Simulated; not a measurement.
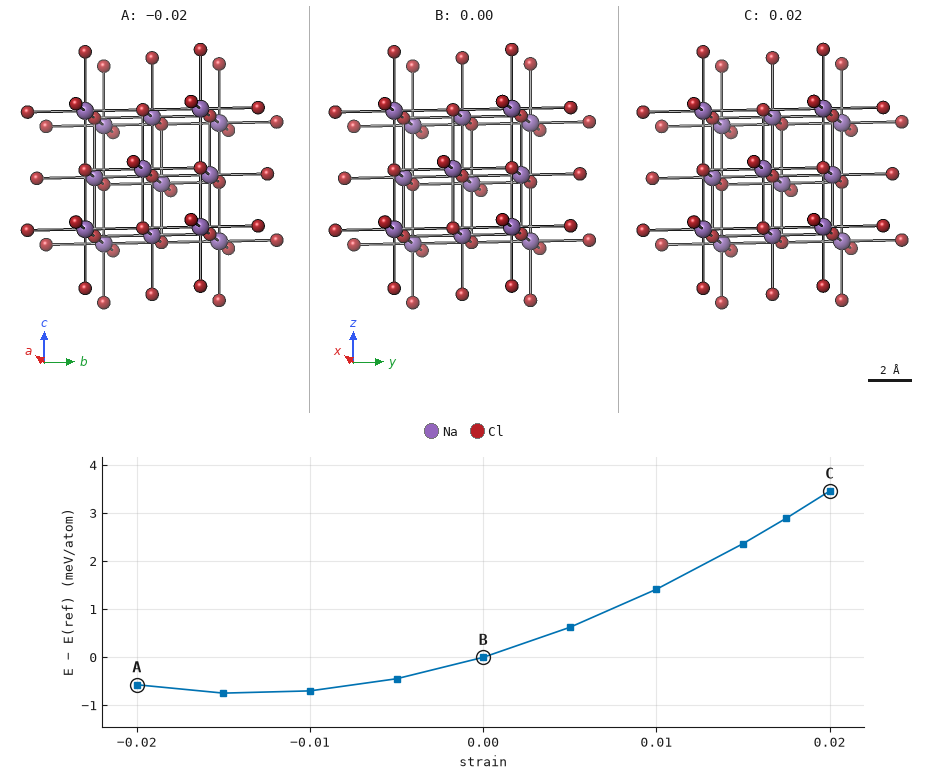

A scan of solid NaCl (Fm-3m): the cell is strained along y alone, with the atoms kept at their fractional coordinates. x, y and z are the Cartesian axes of the input. The lettered frames are marked on the plot. Style: ball-and-stick. Shown: the conventional cell (4 times the calculation's cell), along the a axis, with a slight tilt. Lengths and directions refer to the drawn axes.

Level of theory: DFT r2SCAN, scalar-relativistic, plane waves, PAW. Settings: plane-wave cutoff 500 eV; k-point mesh 8 × 8 × 8; occupations gaussian; smearing width 0.05 eV; no spin polarisation. Energies (free energies at the smearing named) are counted from the cell as listed in its source, which wasn't relaxed.

Question: Describe the profile.

Answer: Of the computed points the lowest is at the strain −0.015, −0.74 meV/atom. At the ends of the scan the energy is −0.57 meV/atom (−0.02) and 3.46 meV/atom (0.02). The unrelaxed reference is under a pressure of −0.8 GPa, which tilts the curve. The distortion takes the space group from Fm-3m to I4/mmm. At the strain −0.02 the cell of the drawing goes b 5.663 → 5.550 Å.

Timing: 10 of the runs behind this (r2SCAN single point; inputs of 2 atoms) took 2.4 to 4.5 s of wall time each (median 3.9 s), on one thread (processor not recorded). The program was a development build.
